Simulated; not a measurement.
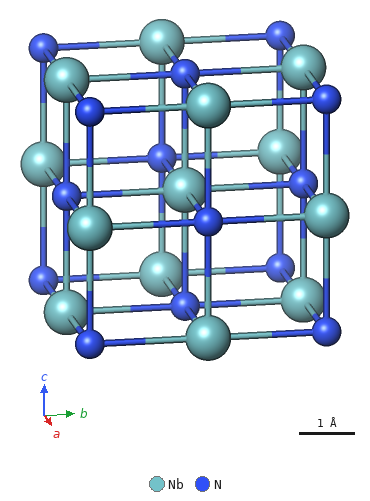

Normal modes of crystalline NbN relaxed at −1 GPa, space group Fm-3m (No. 225), at the zone centre. A ball-and-stick model of the conventional cell (4 times the calculation's cell), seen slightly off an axis. Lengths and directions refer to the drawn axes.

The calculation used an electronic-structure code, DFT PBE, scalar-relativistic, plane waves, PAW. Settings: plane-wave cutoff 420 eV; k-point mesh 16 × 16 × 16; occupations fermi dirac; smearing width 0.15 eV; target pressure -1 GPa; no spin polarisation.

The frequencies depend somewhat on the k-mesh and the smearing.

List the optical modes.

Answer. The calculation's cell holds 2 atoms, so there are 3 optical modes, in 1 level. The optical modes span T₁u. No level is unstable.

```
level  symmetry  frequency (cm⁻¹)         activity
    1       T₁u               372  infrared-active
```

In this calculation the crystal has no gap, so free carriers would screen its infrared response.

The displacement patterns (one member of each degenerate set):

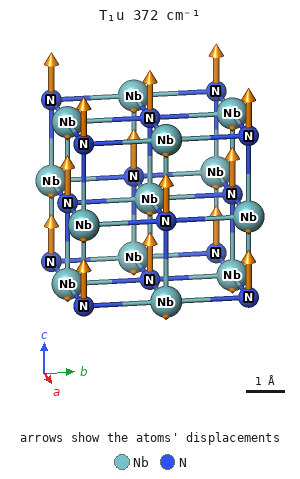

Cost: the PBE phonon run behind this needed 31 s (wall time) on one thread of Arm Neoverse V2, with a peak memory of 0.6 GiB. Command: `dft run input.yaml --threads 1 --pin off --max-ram 3072MiB --backend cpu --events-out ev --progress --plain --runs-dir out`. The host was shared with other jobs. The program was a development build.
